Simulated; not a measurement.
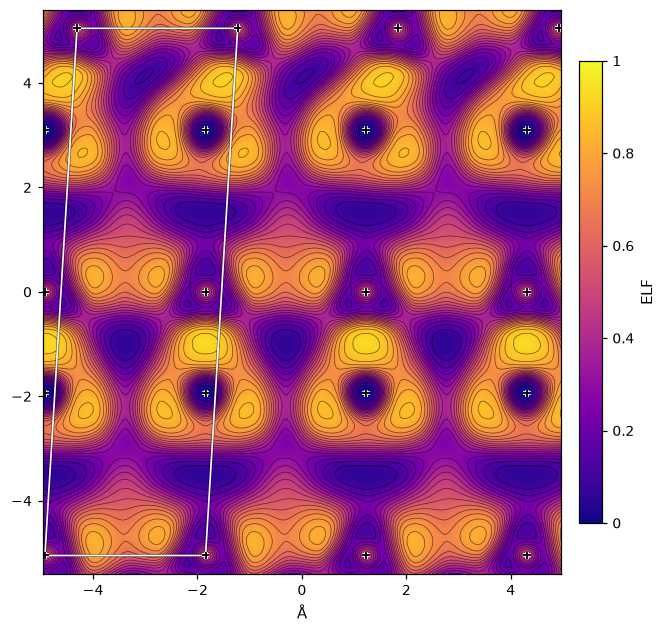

The ELF on a plane through atoms (crosses mark nuclei in the plane).

All numbers below come from DFT PBE, scalar-relativistic, plane waves, PAW.

Candidates:
A. SiC, a = 3.08 Å, b = 3.08 Å, c = 10.11 Å, α = 88.26°, β = 86.51°, γ = 60.00°. Space group P1; not relaxed (largest force 1.8 eV/Å); computed pressure about 3 GPa in this cell.
B. SiGe, a = 6.38 Å, b = 6.88 Å, c = 7.25 Å, α = 98.94°, β = 96.67°, γ = 116.37°. Space group P1; a generated structure, not necessarily the stable one.
C. Bi2Te3, a = 4.45 Å, b = 4.45 Å, c = 32.17 Å, α = 90.00°, β = 90.00°, γ = 120.00°. Space group R-3m.

**Which system is this?**

Candidate A: SiC on the (010) plane of the conventional cell, which holds Si and C. Si–C (1.94 Å): the ELF peaks at about 0.95 between the atoms, as expected for a shared electron pair. Si–C (2.04 Å): the ELF peaks at about 0.90 between the atoms; localised, covalent bonding.

Wall-clock times: PBE single point (2 runs, 8 to 12 atoms), 18 to 76 s each on 2 to 4 threads of Arm Neoverse V1; PBE cell relaxation (5 atoms), 90 s on 2 threads of Arm Neoverse V2. Each time covers all that its run computed. The hosts were shared, so the times are rough. The program was a development build.
